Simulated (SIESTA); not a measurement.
System: BN (space group F-43m).

Method: DFT in numerical atomic orbitals with pseudopotentials, no spin polarisation; energies at scaled volumes of the given cell, shape and fractions fixed, counted from the fit's minimum, third-order Birch-Murnaghan fit (SIESTA 5.4.2). All runs: no spin polarisation.

k mesh 13×13×13; occupations Fermi–Dirac; smearing width 0.05 eV; potentials PseudoDojo 0.4 standard, converted to PSML, two zetas on semicore shells.

Predict the pressure against volume, with one curve for each functional. The cases: LDA; PBE.

The fitted equilibrium volumes, smallest first, are LDA 5.793, PBE 5.999 Å³/atom. The fitted bulk moduli, smallest first, are PBE 380.4, LDA 406.0 GPa. For LDA, the pressure falls from 14.52 GPa at volume 5.6017 Å³/atom to −30.02 GPa at 6.3168 Å³/atom, and changes sign near 5.79 Å³/atom. For PBE, the pressure falls from 29.10 GPa at volume 5.6017 Å³/atom to −17.88 GPa at 6.3168 Å³/atom, and changes sign near 6.00 Å³/atom.

LDA:
```tsv
volume (Å³/atom)	pressure (GPa)
5.6017	14.52
5.7209	5.20
5.8401	-3.25
5.9593	-10.90
6.0785	-17.89
6.1977	-24.27
6.3168	-30.02
```

PBE:
```tsv
volume (Å³/atom)	pressure (GPa)
5.6017	29.10
5.7209	19.45
5.8401	10.59
5.9593	2.60
6.0785	-4.90
6.1977	-11.91
6.3168	-17.88
```

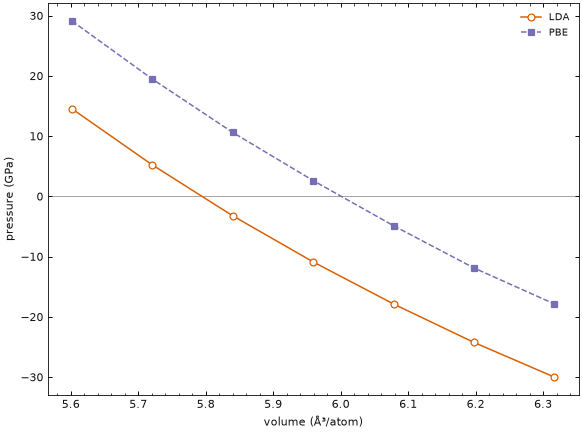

Keep in mind: mulliken charges mean little with such far-reaching orbitals.

Wall time of the runs with 2 atoms in the input: LDA single point (7 runs), 94 s to 2.2 min each; PBE single point (7 runs), 3.8 to 4.7 min each; LDA equation of state, 13 min; PBE equation of state, 30 min. They ran on one thread of Intel Xeon Platinum 8488C (Sapphire Rapids) or Intel Xeon at 2.5 GHz (Skylake/Cascade Lake). Each time covers all that its run computed. The hosts were shared with other jobs, which can slow a run.
